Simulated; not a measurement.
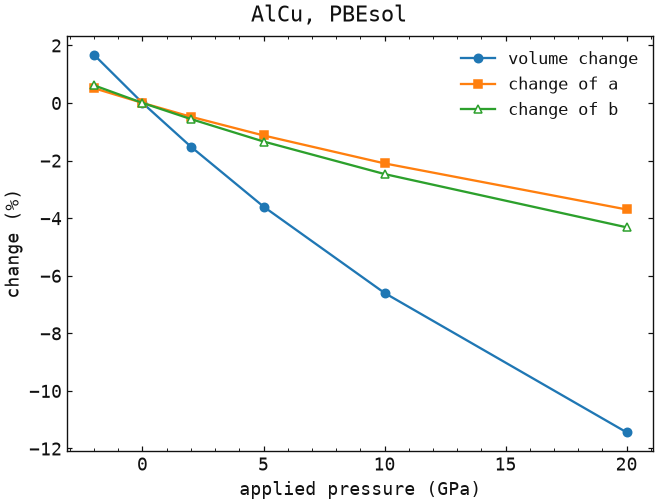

The figure shows the volume change, change of a and change of b against applied pressure for AlCu, space group P-1 (No. 2).

Starting cell:
```cif
data_structure
_symmetry_space_group_name_H-M 'P 1'
_symmetry_Int_Tables_number 1
_cell_length_a 4.0590
_cell_length_b 6.3076
_cell_length_c 6.3251
_cell_angle_alpha 65.410
_cell_angle_beta 71.211
_cell_angle_gamma 71.222
_cell_volume 136.04
loop_
_atom_site_label
_atom_site_type_symbol
_atom_site_fract_x
_atom_site_fract_y
_atom_site_fract_z
_atom_site_occupancy
Al1 Al 0.50000 0.50000 0.50000 1
Al2 Al 0.84490 0.45950 0.85070 1
Al3 Al 0.15510 0.54050 0.14930 1
Al4 Al 0.62230 0.99380 0.76160 1
Al5 Al 0.37770 0.00620 0.23840 1
Cu1 Cu 0.00000 0.00000 0.00000 1
Cu2 Cu 0.74160 0.23920 0.27720 1
Cu3 Cu 0.25840 0.76080 0.72280 1
Cu4 Cu 0.89070 0.77270 0.44640 1
Cu5 Cu 0.10930 0.22730 0.55360 1
```

How it was computed, with an electronic-structure code: volume, enthalpy and cell of a crystal along a series of hydrostatic pressures at zero temperature, keeping its symmetry; changes are against the given cell; the k mesh follows the cell and the gap; plane waves with PAW datasets, Γ-centred k mesh. Level: PBEsol, no spin polarisation.

| setting | value |
| --- | --- |
| wave cutoff | 420 eV |
| occupations | Gaussian |
| k mesh at zero pressure | 10×6×6 |
| smearing width at zero pressure | 0.1 eV |

### Read off the course of the volume change.

It falls from 1.67 % at applied pressure −2 GPa to −11.44 % at 20 GPa.

### What does the change of a do across the range?

It falls from 0.51 % at applied pressure −2 GPa to −3.70 % at 20 GPa.

### What does the change of b do across the range?

It falls from 0.61 % at applied pressure −2 GPa to −4.32 % at 20 GPa.

### Is there a gap?

No, the levels on the k mesh show a metal at every point.

Run times: 6 timed runs behind this (inputs of 10 atoms) took 2.8 to 5.7 min of wall time each (median 3.1 min), on 2 threads of Arm Neoverse V1 or Arm Neoverse V2. Of these: PBEsol cell relaxation, 5.7 min. Launch command: `dft run input.yaml --threads 2 --pin off --max-ram 5120MiB --backend cpu --events-out ev --progress --plain --runs-dir out`. The hosts were shared, so the times are rough. The program was a development build.
